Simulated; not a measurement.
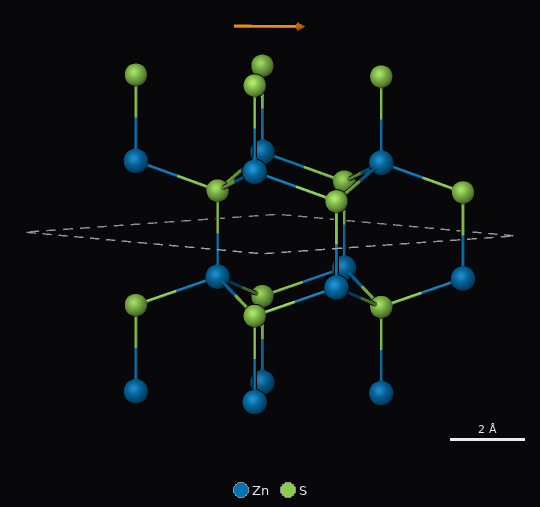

A crystal of ZnS (P6_3mc): the crystal above a cut along the (0 0 1) plane of the conventional cell (between a plane of Zn below and one of S above, 2.36 Å apart) is slid rigidly by fractions of an in-plane lattice vector 6.66 Å long (a generalised stacking fault). One cut stands in each cell, which starts 12.6 Å high; nothing is relaxed, and the dashed outline marks the cut, the arrow on top the direction of slip. The picture shows the perfect crystal around the cut (dashed). The picture is a ball-and-stick view of the layers on both sides of the cut, seen from the side, nearly along the cut plane.

Computed with DFT PBE, scalar-relativistic, plane waves, PAW. Set-up: plane-wave cutoff 420 eV; k-point mesh 8 × 8 × 2; occupations gaussian; smearing width 0.05 eV; no spin polarisation. Energies (free energies at the smearing named) are counted from the relaxed crystal.

Input file:
```yaml
crystal:
  lattice:
    - [-3.8454929872, 0.0, 0.0]
    - [-1.9227464936, -3.330294617, 0.0]
    - [0.0, 0.0, 12.6106666151]
  atoms:
    - { symbol: Zn, position: [0.3333333333, 0.3333333333, 0.0026098951] }
    - { symbol: Zn, position: [0.3333333333, 0.3333333333, 0.5026098951] }
    - { symbol: Zn, position: [0.6666666667, 0.6666666667, 0.2526098951] }
    - { symbol: Zn, position: [0.6666666667, 0.6666666667, 0.7526098951] }
    - { symbol: S, position: [0.3333333333, 0.3333333333, 0.1898901049] }
    - { symbol: S, position: [0.3333333333, 0.3333333333, 0.6898901049] }
    - { symbol: S, position: [0.6666666667, 0.6666666667, 0.4398901049] }
    - { symbol: S, position: [0.6666666667, 0.6666666667, 0.9398901049] }
basis:
  ecutwfc: 420
kpoints:
  mp_grid: { grid: [8, 8, 2] }
hamiltonian:
  xc: pbe
scf:
  occupations: { method: gaussian, width: 0.05 }
output:
  forces: true
  stress: true
  eigenvalues: true
  write_density: true
  write_potential: true
  elf: true
  volumetric_format: npy
```

Command:
```bash
dft run input.yaml --threads 2 --pin off --max-ram 5120MiB --backend cpu --events-out ev --progress --plain --runs-dir out
```

What energies does the calculation give (the slip: 0.000, 0.083, 0.167, 0.250, 0.333, 0.417, 0.500, 0.583, 0.667, 0.750, 0.833, 0.917, 1.000)?

| slip (fraction of the lattice vector) | γ (mJ/m²) |
| --- | --- |
| 0.000 | 0 |
| 0.083 | 115 |
| 0.167 | 435 |
| 0.250 | 771 |
| 0.333 | 884 |
| 0.417 | 855 |
| 0.500 | 919 |
| 0.583 | 1125 |
| 0.667 | 1275 |
| 0.750 | 1049 |
| 0.833 | 536 |
| 0.917 | 129 |
| 1.000 | 0 |

Points that are alike by symmetry were computed once.

The curve starts and ends at zero, since a full lattice vector restores the crystal. Its highest computed point is 1275 mJ/m² at slip 0.667, which the unstable stacking-fault energy of this rigid path equals or slightly exceeds. A local minimum shows at slip 0.417, which may mark a metastable fault. The path isn't symmetric about half-way. Relaxation across the fault would lower the values.

As a plot (hollow markers are points alike by symmetry):

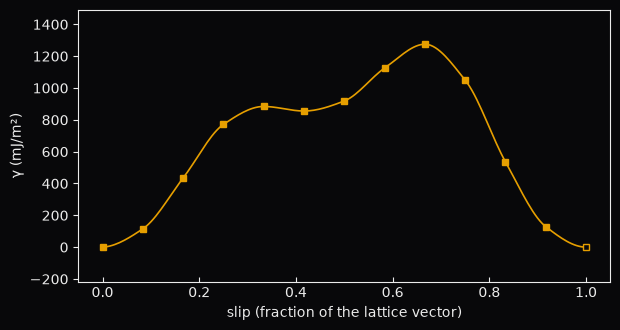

Run times: 12 of the runs behind this (PBE single point; inputs of 8 atoms) needed 11 to 24 s of wall time each (median 20 s), on 2 threads of Intel Xeon Platinum 8259CL (Skylake/Cascade Lake). The hosts were shared with other jobs. The program was a development build.
